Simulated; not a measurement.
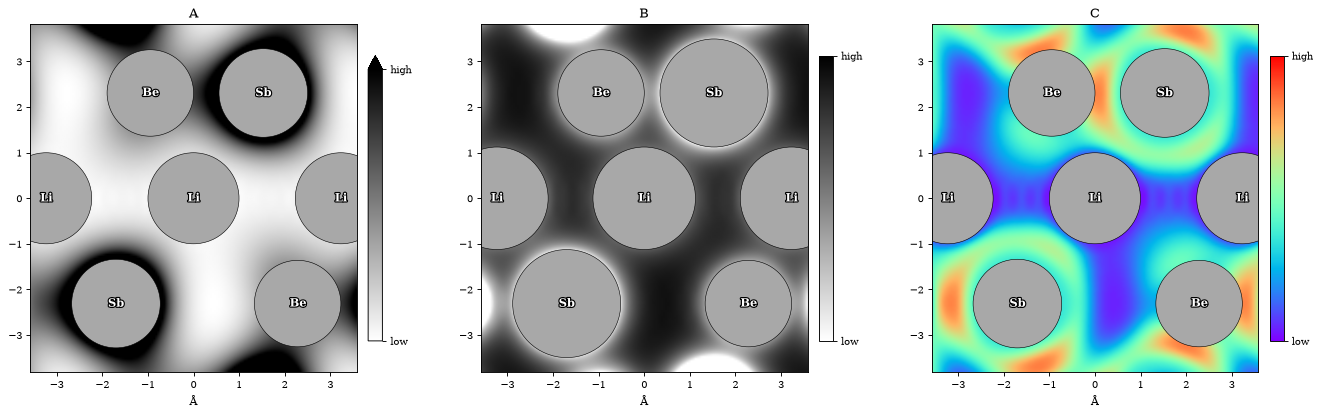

LiBeSb: 3 fields on the (110) plane of the conventional cell, with unlabelled colour scales. Grey discs cover the atomic cores.

Space group P6₃mc; changed on purpose from its base cell (volume × 0.88, shape and atoms relaxed); computed pressure about 9 GPa in this cell.

Method: DFT PBE, scalar-relativistic, plane waves, PAW.

### Match the panels to the quantities (electron localisation function, electrostatic potential energy of an electron and valence pseudo-density).

Panel A: valence pseudo-density. Panel B: electrostatic potential energy of an electron (low next to the atoms, rising into the space between them). Panel C: electron localisation function. From the grid: Li–Be (2.50 Å): ρ at the midpoint is about 0.13 e/Å³; the ELF is about 0.30 at the midpoint. Li–Sb (2.77 Å): ρ is about 0.21 e/Å³ halfway; the ELF reaches about 0.55 near the midpoint.

Run time: the PBE fixed-volume relaxation behind this (6 atoms in its input) took 55 s on one thread (processor not recorded). The command was `dft run input.yaml --threads 1 --pin off --max-ram 2560MiB --backend cpu --events-out ev --progress --plain --runs-dir out`. The program was a development build.
